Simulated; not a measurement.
Density-of-states calculation, with input and output: Ba2LuRuO6 (part 2 of 2)

The same run, continued: Ba2LuRuO6 (disordered cell, 10 atoms in the cell); DFT PBEsol, scalar-relativistic, plane waves, PAW, spin-polarised; cutoff 420 eV, 2×2×2 k-mesh, Gaussian smearing of 0.05 eV, collinear spins. The structure derives from an entry of the Crystallography Open Database. It belongs to a series of runs on one base structure; here: the glass on a finer mesh.

Geometry of the input (Å; fractional positions):
```
5.4542  0.0000  0.0000
0.0000  5.4542  0.0000
0.0000  0.0000  5.4542
Ba 0.0833  0.3044  0.7442
Ba 0.5430  0.3060  0.2633
Lu 0.0421  0.7595  0.2695
O  0.3203  0.7304  0.5314
O  0.7776  0.5983  0.5427
O  0.5867  0.0682  0.7980
O  0.9495  0.1080  0.3449
O  0.3332  0.6642  1.0151
O  0.8032  0.5719  1.0003
Ru 0.5755  0.7458  0.7804
```

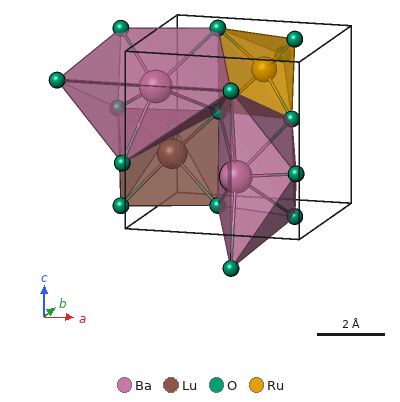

The structure (polyhedral view of the cell of the calculation, seen slightly off an axis; polyhedra are completed across the faces of the cell). An atom can appear more than once, as a periodic image.

Output, continued
```
  k-point 0 ↑: bands = ["-64.6937", "-44.1931", "-35.1277", "-34.6465", "-34.5007", "-16.4094", "-16.0743", "-15.3208", "-15.1839", "-15.1738", "-8.5570", "-8.3032", "-7.6279", "-7.5832", "-7.0874", "-6.3077", "-1.9334", "-1.6522", "-1.5825", "-1.3306", "-1.2773", "-1.0696", "3.9049", "3.9726", "4.0009", "4.2130", "4.4136", "4.7452", "5.6690", "5.8465", "5.9656", "6.7416", "6.7927", "6.8980", "6.9433", "6.9648", "7.0471", "7.0696", "7.0820", "7.3951", "7.5469", "7.9158", "7.9986", "8.1293", "8.1987", "8.5126", "8.8725", "9.3759", "10.0347", "10.7095", "11.4160", "12.6312", "12.9563", "13.9550", "14.3115", "14.8556", "14.9551", "15.7872", "16.2176", "16.6701", "17.0734", "17.3035", "17.4059", "17.9511", "18.1127", "18.3599", "18.5417", "18.6148", "18.8598", "18.9421", "19.1448", "19.3066", "19.4846", "19.5519", "19.5802", "19.6230", "19.6658", "19.7659", "19.8643", "19.8907", "19.8966", "20.2638", "20.3472", "20.7057", "20.8381", "21.8964", "22.2764", "22.8820", "23.4117", "23.6524", "23.9305", "24.3279", "24.5055", "24.8182", "25.1783", "25.4355", "25.8891", "26.0727", "26.9278", "27.3519", "27.8137", "28.7456", "28.9499", "29.2314", "29.7907", "30.0363", "30.4257", "30.8432", "30.9130", "31.5437", "31.7494", "31.9824", "32.5758", "32.7466", "32.9156", "33.0165", "33.2513", "33.4404", "33.9879"]
  k-point 1 ↑: bands = ["-64.6937", "-44.1931", "-35.1276", "-34.6465", "-34.5007", "-16.3638", "-16.1277", "-15.3206", "-15.1794", "-15.1712", "-8.5738", "-8.0467", "-7.8485", "-7.5666", "-7.1884", "-6.3101", "-1.9667", "-1.7775", "-1.5827", "-1.2854", "-1.1760", "-0.9827", "3.7457", "3.9236", "4.0396", "4.1248", "4.7240", "5.2064", "5.6693", "5.9434", "6.3399", "6.6423", "6.7903", "6.8511", "6.8846", "6.9569", "7.0365", "7.0670", "7.1953", "7.3025", "7.4323", "7.6225", "7.8815", "8.0687", "8.1491", "8.2087", "8.7947", "9.8200", "10.0087", "10.4275", "11.4889", "12.8893", "13.9014", "14.1695", "14.3239", "14.6489", "15.1146", "15.4480", "15.6048", "16.0364", "16.3676", "16.5582", "16.8283", "17.4246", "17.6489", "18.0064", "18.1819", "18.5895", "18.8685", "19.2046", "19.2424", "19.3810", "19.4229", "19.4605", "19.5090", "19.5270", "19.7371", "19.7660", "19.8148", "19.9073", "20.0680", "20.1399", "20.2484", "21.7419", "21.8750", "22.0839", "22.6453", "23.0904", "23.4747", "24.2476", "24.5723", "24.7840", "25.2931", "25.4611", "25.6595", "26.3458", "26.5884", "26.6382", "26.8128", "27.3511", "27.6031", "28.1869", "28.7541", "29.3302", "29.4138", "29.9242", "30.1452", "30.4063", "30.9221", "31.2727", "31.2972", "31.6808", "31.7227", "32.4964", "32.7905", "32.9088", "33.1660", "33.6337", "33.8882"]
  k-point 2 ↑: bands = ["-64.6937", "-44.1931", "-35.1278", "-34.6465", "-34.5007", "-16.4215", "-16.0761", "-15.3024", "-15.1787", "-15.1730", "-8.6376", "-8.2667", "-7.6502", "-7.5949", "-7.0729", "-6.2251", "-1.9687", "-1.6916", "-1.6421", "-1.3127", "-1.2719", "-0.9791", "3.4835", "3.8704", "4.0766", "4.2340", "4.6447", "4.6911", "5.9107", "6.0717", "6.1765", "6.6636", "6.7635", "6.8456", "6.8914", "6.9896", "7.0064", "7.0595", "7.0930", "7.2203", "7.3768", "7.8038", "7.9744", "8.0079", "8.3534", "8.4810", "8.8781", "9.4110", "10.2311", "10.7187", "11.9218", "13.0778", "13.7088", "13.9141", "14.1825", "14.6110", "14.9339", "15.5630", "16.0198", "16.5121", "16.6862", "16.9563", "17.2857", "17.5104", "17.8634", "18.2530", "18.3204", "18.6453", "18.7472", "18.9610", "19.0778", "19.1201", "19.3434", "19.4801", "19.5372", "19.6269", "19.6710", "19.7339", "19.8449", "19.8580", "20.0021", "20.1536", "20.3790", "21.0040", "21.7600", "22.0501", "22.4376", "22.6495", "22.8227", "23.2045", "24.1311", "24.3309", "24.8255", "25.1710", "25.3977", "25.7190", "25.8417", "26.5468", "26.7269", "27.3654", "27.5294", "28.6688", "28.6978", "29.1473", "29.6073", "29.6571", "30.3279", "30.4560", "30.7181", "31.2146", "31.3545", "31.5478", "32.2284", "32.5346", "32.9612", "33.3943", "33.7617", "34.2436", "34.3928"]
  k-point 7 ↓: bands = ["-63.6284", "-44.1806", "-34.0069", "-33.6280", "-33.3474", "-16.3380", "-16.1178", "-15.3111", "-15.1583", "-15.1425", "-8.2104", "-8.0891", "-7.6434", "-7.3686", "-6.8673", "-6.3501", "-1.9691", "-1.6995", "-1.3568", "-1.2093", "-1.1370", "-1.0956", "4.0807", "4.2386", "4.5848", "4.7765", "5.1131", "5.4670", "6.0123", "6.1388", "6.4791", "6.7790", "6.8816", "6.9242", "6.9787", "7.0182", "7.0349", "7.0835", "7.2224", "7.5119", "7.5815", "7.8010", "7.8129", "7.9895", "8.0465", "8.3814", "8.6089", "10.8451", "11.0826", "11.3158", "12.3573", "12.8116", "13.9470", "14.1499", "14.5549", "14.7365", "15.2766", "15.5269", "16.1424", "16.3831", "16.7311", "17.1376", "17.6763", "17.7649", "17.7770", "17.9589", "18.3542", "18.4523", "18.5964", "18.7965", "18.9339", "19.0861", "19.3557", "19.4089", "19.5783", "19.6599", "19.7466", "19.8538", "19.8958", "19.9538", "20.0380", "20.2010", "20.4064", "20.5839", "21.0413", "21.5637", "21.9488", "22.2794", "22.4118", "24.1697", "24.4370", "25.1392", "25.2639", "25.3877", "25.8114", "26.0522", "26.3617", "26.4963", "27.2333", "28.4789", "29.0159", "29.4036", "29.5971", "29.9310", "30.2402", "30.7583", "30.9956", "31.0990", "31.3567", "31.5301", "32.1133", "32.4302", "32.6995", "33.0643", "33.4090", "33.7291", "34.0048", "34.1363", "34.5927"]
--- Löwdin populations: 10 sites ---
  site symbol       q [e]    m [muB]
     0     Ba      8.1873     0.0131
     1     Ba      8.1891     0.0109
     2     Lu     24.2896     0.0336
     3      O      6.7408     0.1701
     4      O      6.8027     0.0963
     5      O      6.7221     0.2809
     6      O      6.9588     0.0050
     7      O      6.7717     0.1375
     8      O      6.8690     0.1112
     9     Ru     14.5808     1.3257
  spilling = 0.009155 (of n_electrons = 97.000000)
--- Bader charges: 10 sites ---
  site symbol  charge [e]  shift [e]    m [muB]
     0     Ba      1.5023     0.0000     0.0289
     1     Ba      1.4965     0.0000     0.0261
     2     Lu      2.0239     0.0031     0.0358
     3      O     -1.1431     0.0013     0.1598
     4      O     -1.1209     0.0017     0.0898
     5      O     -0.9530     0.0041     0.2747
     6      O     -1.3476     0.0015     0.0078
     7      O     -1.1316     0.0017     0.1283
     8      O     -1.1740     0.0005     0.1036
     9     Ru      1.8473     0.0076     1.3959
  estimated error of the sums over rays = 3.6e-4 e
```

File bader_charges.tsv
```
# site	symbol	x_ang	y_ang	z_ang	partial_charge_e	electrons	volume_ang3	relative_density_drop	shared_charge_e	partial_wave_shift_e	spin_moment_mub
# quadrature_error_electrons = 3.6e-4
0	Ba	0.4542	1.6601	4.0591	1.50235	54.49765	24.49	-	1.50235	0.00000	0.02892
1	Ba	2.9617	1.6687	1.4361	1.49653	54.50347	23.98	-	1.49653	0.00000	0.02606
2	Lu	0.2294	4.1426	1.4698	2.02394	68.97606	13.77	-	2.02394	0.00313	0.03581
3	O	1.7472	3.9837	2.8983	-1.14307	9.14307	14.72	-	-1.14307	0.00126	0.15984
4	O	4.2414	3.2634	2.9602	-1.12095	9.12095	12.81	-	-1.12095	0.00166	0.08977
5	O	3.2001	0.3718	4.3522	-0.95297	8.95297	15.29	-	-0.95297	0.00407	0.27468
6	O	5.1790	0.5893	1.8812	-1.34759	9.34759	17.46	-	-1.34759	0.00145	0.00780
7	O	1.8172	3.6229	5.5364	-1.13155	9.13155	14.14	-	-1.13155	0.00174	0.12831
8	O	4.3806	3.1194	5.4558	-1.17404	9.17404	13.17	-	-1.17404	0.00055	0.10360
9	Ru	3.1387	4.0677	4.2563	1.84735	42.15265	12.42	-	1.84735	0.00760	1.39587
```

File populations.tsv
```
# site	symbol	l	j	q_up	q_dn
# orbitals = lowdin
# n_electrons = 97.000000
# spilling = 0.009155
# projection_atom_Lu: [Kr 4d10] 4f14 5s2 5p6 5d1 6s2
0	Ba	0_5S	-	0.961562	0.961074
0	Ba	0_6S	-	0.172881	0.163123
0	Ba	1_5P	-	2.965737	2.962899
1	Ba	0_5S	-	0.961203	0.960804
1	Ba	0_6S	-	0.177195	0.168953
1	Ba	1_5P	-	2.961622	2.959325
2	Lu	0_5S	-	0.992489	0.992291
2	Lu	0_6S	-	0.210009	0.204202
2	Lu	1_5P	-	2.986823	2.985916
2	Lu	2_5D	-	0.983017	0.959138
2	Lu	3_4F	-	6.989273	6.986427
3	O	0_2S	-	0.884753	0.877707
3	O	1_2P	-	2.570722	2.407659
4	O	0_2S	-	0.896323	0.888187
4	O	1_2P	-	2.553193	2.465037
5	O	0_2S	-	0.922700	0.917560
5	O	1_2P	-	2.578761	2.303033
6	O	0_2S	-	0.899737	0.899415
6	O	1_2P	-	2.582169	2.577518
7	O	0_2S	-	0.891484	0.882813
7	O	1_2P	-	2.563133	2.434298
8	O	0_2S	-	0.899065	0.893425
8	O	1_2P	-	2.591044	2.485442
9	Ru	0_4S	-	0.981510	0.981439
9	Ru	0_5S	-	0.233610	0.221343
9	Ru	1_4P	-	2.991956	2.991009
9	Ru	2_4D	-	3.746189	2.433791
```

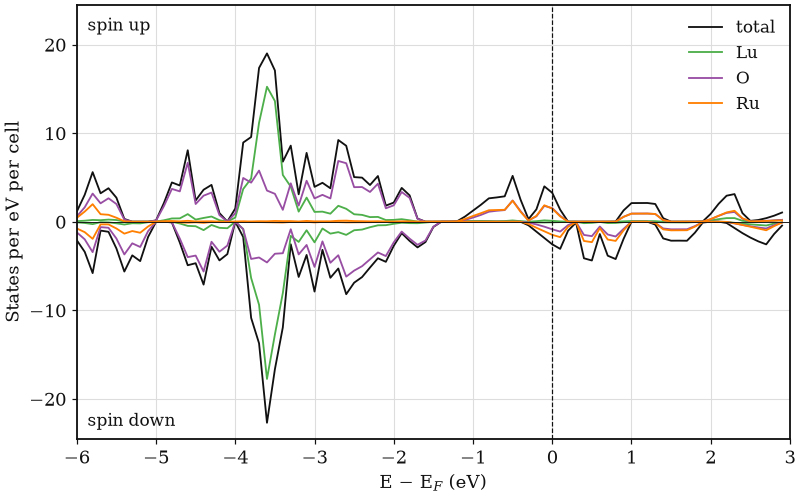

Density of states (projected on Löwdin-orthogonalised atomic shells), with energies from the Fermi level. There are states at the Fermi level: a metal at this level of theory.

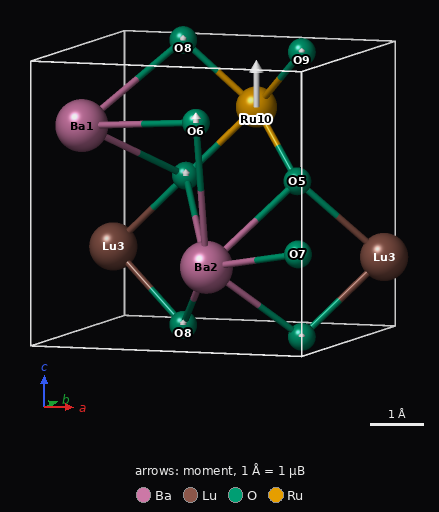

Magnetic moments of the sites as white arrows (ball-and-stick view of the cell of the calculation, seen slightly off an axis; atoms are numbered from 1 in the order of the input); small moments hardly show. The run is collinear, so the axis drawn is arbitrary. Site moments: Ru10 (0.91 μB); O6 (0.20 μB); O4 (0.13 μB); O8 (0.10 μB); O9 (0.08 μB); O5 (0.06 μB). They are counted near the atoms and needn't add up to the moment of the cell.

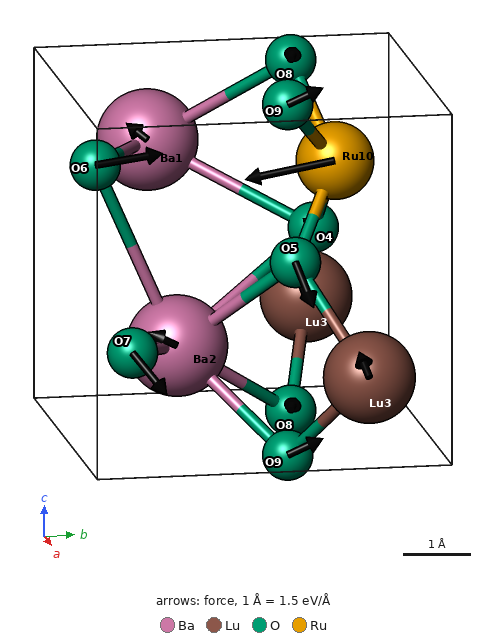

Forces on the atoms as black arrows (ball-and-stick view of the cell of the calculation, seen slightly off an axis; atoms are numbered from 1 in the order of the input). The largest act on Ru10 (2.11 eV/Å); O6 (1.61 eV/Å); O7 (1.31 eV/Å); O5 (1.24 eV/Å), among others. 

Timing: the PBEsol single point behind this (10 atoms in its input) took 18 s of wall time on 8 threads of Arm Neoverse V1, with a peak memory of 1 GiB. The command was `dft run input.yaml --threads 8 --pin off --max-ram 14336MiB --backend cpu --events-out ev --progress --plain --runs-dir out`. The host was shared with other jobs. The program was a development build.
